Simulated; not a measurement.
System: PtTe, space group R-3m (No. 166), 4 atoms in the primitive cell. The cell is scaled at fixed shape and fractional positions; at the middle volume, a = 3.963 Å, c = 19.983 Å (hexagonal axes). Computed with an electronic-structure code: PBE, all-electron LAPW, no spin polarisation, no spin-orbit coupling, 8×8×8 k mesh, Fermi-Dirac smearing of 0.05 eV.

It is a metal. At 22.65 Å³/atom some levels near the Fermi level are Z double above at +1.25 eV, L single above at +0.31 eV and L single below at −1.05 eV (named by k point, degeneracy and side).

How does each level move against the Fermi level from 21.29 Å³/atom to 24.01 Å³/atom?

Z double above goes from +1.37 to +1.14 eV, L single above stays near +0.31 eV and L single below goes from −1.16 to −0.95 eV.

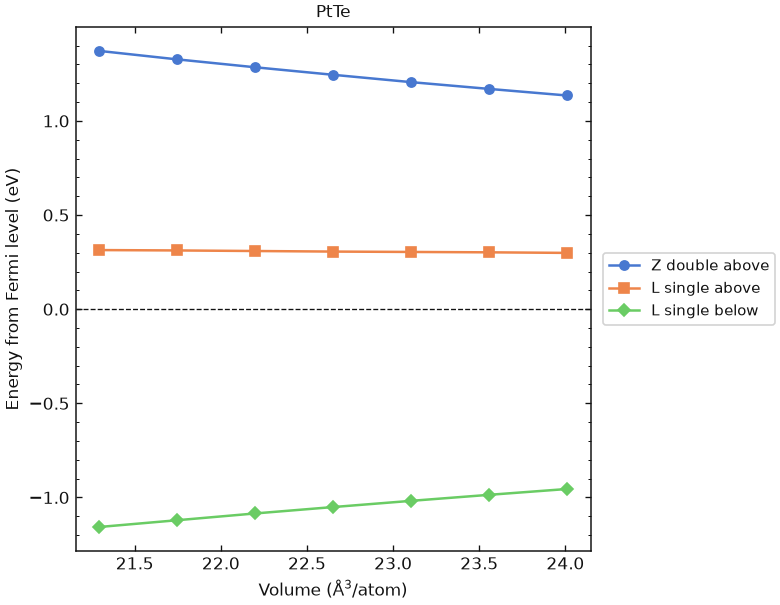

Levels at named k points against volume, from the Fermi level of each run. Each is named by its point, its degeneracy (spin aside) and its side of the Fermi level at the middle volume, where it is the nearest level on that side.

| volume | Z double above (eV) | L single above (eV) | L single below (eV) |
| --- | --- | --- | --- |
| 21.29 Å³/atom | 1.37 | 0.31 | −1.16 |
| 21.75 Å³/atom | 1.33 | 0.31 | −1.12 |
| 22.20 Å³/atom | 1.28 | 0.31 | −1.08 |
| 22.65 Å³/atom | 1.25 | 0.31 | −1.05 |
| 23.10 Å³/atom | 1.21 | 0.30 | −1.02 |
| 23.56 Å³/atom | 1.17 | 0.30 | −0.99 |
| 24.01 Å³/atom | 1.14 | 0.30 | −0.95 |

Spin-orbit coupling is left out, which matters for Pt and Te. The Fermi level is that of this mesh and smearing. The pressure runs from 15 to −2 GPa along the series.

Run times: 7 timed runs behind this (PBE single point; inputs of 4 atoms) needed 53 to 81 s of wall time each (median 69 s), on 2 threads of AMD EPYC 7R43 (Zen 3). Launch command: `dft run input.yaml --threads 2 --pin off --max-ram 6144MiB --backend cpu --events-out ev --progress --plain --runs-dir out`. The hosts were shared, and the program was a development build.
